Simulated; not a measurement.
System: Zr8NO16 (cell with a defect).

The calculation's input:

```
crystal:
  lattice:
    - [7.2420009745, 0.0, 0.0]
    - [0.0, 7.2420009745, 0.0]
    - [-3.6210004873, -3.6210004873, 5.2824377893]
  atoms:
    - { symbol: Zr, position: [0.0, 0.5, 0.0] }
    - { symbol: Zr, position: [0.0, 0.0, 0.0] }
    - { symbol: Zr, position: [0.5, 0.5, 0.0] }
    - { symbol: Zr, position: [0.5, 0.0, 0.0] }
    - { symbol: Zr, position: [0.5, 0.5, 0.5] }
    - { symbol: Zr, position: [0.5, 0.0, 0.5] }
    - { symbol: Zr, position: [0.0, 0.5, 0.5] }
    - { symbol: Zr, position: [0.0, 0.0, 0.5] }
    - { symbol: O, position: [0.156934007, 0.394292277, 0.3297855914], spin: 0.111 }
    - { symbol: O, position: [0.1428085418, 0.9048158155, 0.3085373656], spin: 0.111 }
    - { symbol: O, position: [0.653594691, 0.403594691, 0.3071893821] }
    - { symbol: O, position: [0.653594691, 0.903594691, 0.3071893821] }
    - { symbol: O, position: [0.388111253, 0.6619148297, 0.8104583609], spin: 0.111 }
    - { symbol: O, position: [0.4094564899, 0.1498140484, 0.8165069304], spin: 0.111 }
    - { symbol: O, position: [0.903594691, 0.653594691, 0.8071893821] }
    - { symbol: O, position: [0.903594691, 0.153594691, 0.8071893821] }
    - { symbol: O, position: [0.5922000258, 0.3530948932, 0.7010062255], spin: 0.111 }
    - { symbol: O, position: [0.596405309, 0.846405309, 0.6928106179] }
    - { symbol: O, position: [0.0933667947, 0.3424194658, 0.6928301843], spin: 0.111 }
    - { symbol: O, position: [0.096405309, 0.846405309, 0.6928106179] }
    - { symbol: O, position: [0.346405309, 0.596405309, 0.1928106179] }
    - { symbol: O, position: [0.3384612314, 0.1028038087, 0.1847865604], spin: 0.111 }
    - { symbol: O, position: [0.846405309, 0.596405309, 0.1928106179] }
    - { symbol: O, position: [0.8489706735, 0.0853591447, 0.1951325556], spin: 0.111 }
    - { symbol: "N", position: [0.2628840559, 0.2604889047, 0.5019867114], spin: 0.111 }
  host:
    lattice:
      - [3.6210004873, 0.0, 0.0]
      - [0.0, 3.6210004873, 0.0]
      - [0.0, 0.0, 5.2824377893]
    atoms:
      - { symbol: Zr, position: [0.0, 0.0, 0.0] }
      - { symbol: Zr, position: [0.5, 0.5, 0.5] }
      - { symbol: O, position: [0.0, 0.5, 0.3071893821] }
      - { symbol: O, position: [0.0, 0.5, 0.8071893821] }
      - { symbol: O, position: [0.5, 0.0, 0.6928106179] }
      - { symbol: O, position: [0.5, 0.0, 0.1928106179] }
basis:
  ecutwfc: 420
  xc_grid: 2
kpoints:
  mp_grid: { grid: [2, 2, 2], shift: [0.0, 0.0, 0.0] }
hamiltonian:
  xc: pbe
scf:
  occupations: { method: gaussian, width: 0.01 }
output:
  forces: true
  stress: false
  eigenvalues: true
  populations: true
  charged_corrections: { defect_position: [0.25, 0.25, 0.5] }
  write_density: true
  write_potential: true
  elf: true
  volumetric_format: npy
magnetization:
  spin_polarized: true
relax:
  adjacent_minimum: "off"
  f_tol: 0.025
  max_steps: 45
```

Launched as:

```sh
dft run input.yaml --threads 4 --pin off --max-ram 10240MiB --backend cpu --events-out ev --progress --plain --runs-dir out
```

The fields are those of the relaxed geometry.

Spin-polarised.

These are results of DFT PBE, scalar-relativistic, plane waves, PAW, not measurements.

Question: What can the converged valence pseudo-density and electron localisation function tell about the bonding?

Answer: N–O (1.35 Å): ρ is about 2.5 e/Å³ halfway; the ELF peaks at about 0.80 between the atoms.
Zr–N (2.11 Å): ρ at the midpoint is about 0.73 e/Å³; the ELF peaks at about 0.85 in the valence shell of N, 0.6 Å from its nucleus, and drops to about 0.25 between the two atoms: no localised pair shows between them.
Zr–O (2.15 Å): the density is about 0.56 e/Å³ at the midpoint; the ELF peaks at about 0.80 in the valence shell of O, 0.6 Å from its nucleus, and drops to about 0.10 between the two atoms; no localised pair shows between them.
Zr–O (2.15 Å): ρ at the midpoint is about 0.56 e/Å³; the ELF peaks at about 0.80 in the valence shell of O, 0.6 Å from its nucleus, and drops to about 0.10 between the two atoms; no shared electron pair shows on this line.

Question: Metal or insulator at this level of theory?

Answer: It is gapped, with a Kohn–Sham gap of 1.1 eV at the computed k-points, an upper bound to the gap of this method.

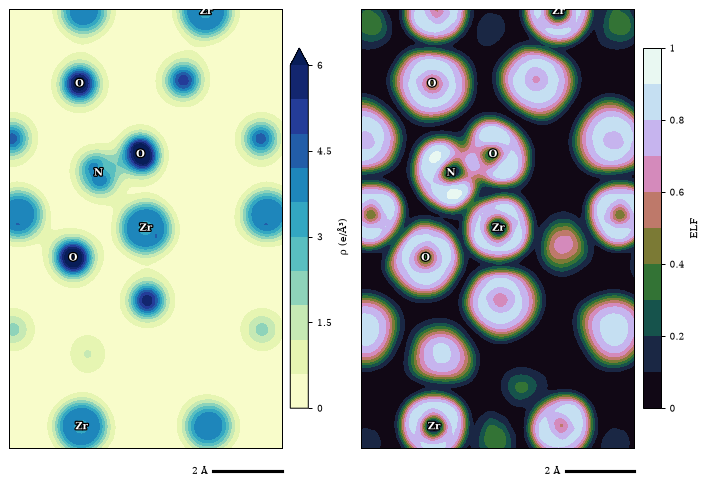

Computed valence pseudo-density and electron localisation function on the (101) plane of the calculation cell, in this order. Atoms just off the plane (Zr, 0.3 Å away and O, 0.3 Å away) can leave unmarked features too.

The density is the valence pseudo-density of a PAW calculation; it isn't the true density close to the nuclei.

Time and hardware: the PBE relaxation behind this (25 atoms in its input) needed 1.9 min of wall time on 4 threads of Intel Xeon 6975P-C (Granite Rapids), with a peak memory of 1.4 GiB. The machine was shared, and the program was a development build.
